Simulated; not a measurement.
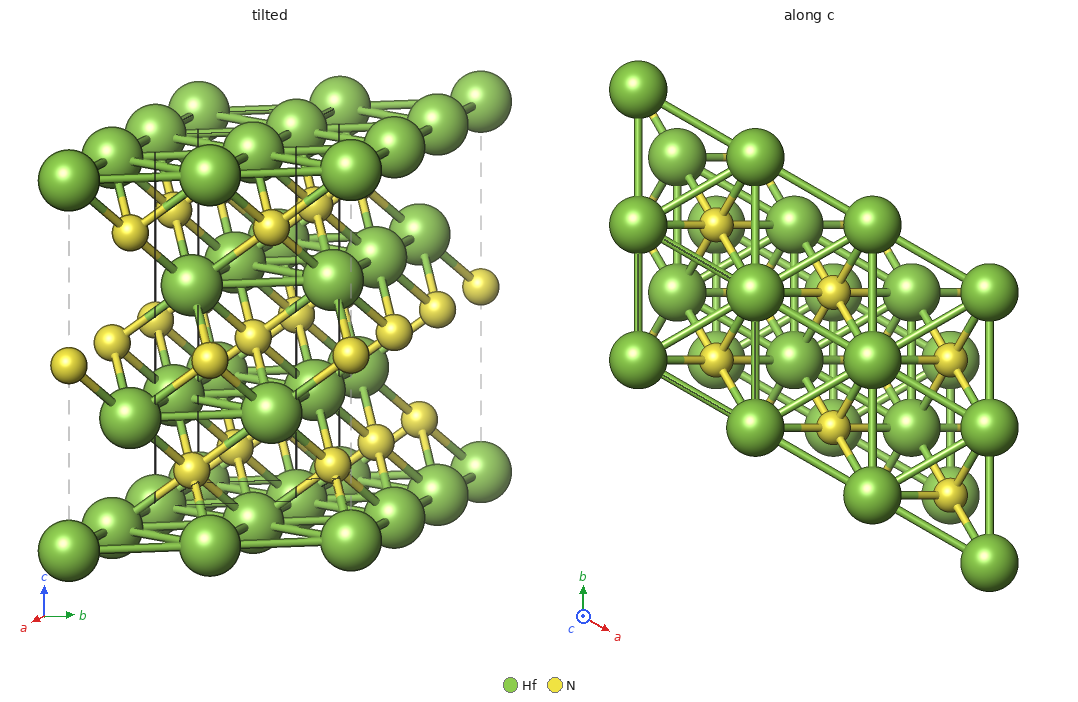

An orthographic ball-and-stick view of the structure, slightly off an axis and along the c axis. A 3×2×1 array of cells is drawn; the conventional unit cell has the solid edges. Cell: a = 3.126 Å, b = 3.126 Å, c = 8.127 Å, α = 90.00°, β = 90.00°, γ = 120.00°.

Describe the arrangement of the atoms.

This is HfN. It is rhombohedral (trigonal R), space group R-3m (No. 166). Atoms per cell: 6 (3 Hf, 3 N). Taking every contact within bonding distance, one finds Hf 12 and N 6. Some metal-metal contacts may not be counted.

The cell started as a structure listed in the Materials Project. The cell was then strained or its atoms displaced on purpose. It was run through an electronic-structure code as a DFT input.

At this level of theory the cell isn't at rest (compressed, at 7 GPa), so its distances can differ from those at equilibrium, the more so the softer the solid.

Time and hardware: the run behind this (2 atoms in its input) took 84 s on one thread (processor not recorded). The program was a development build.
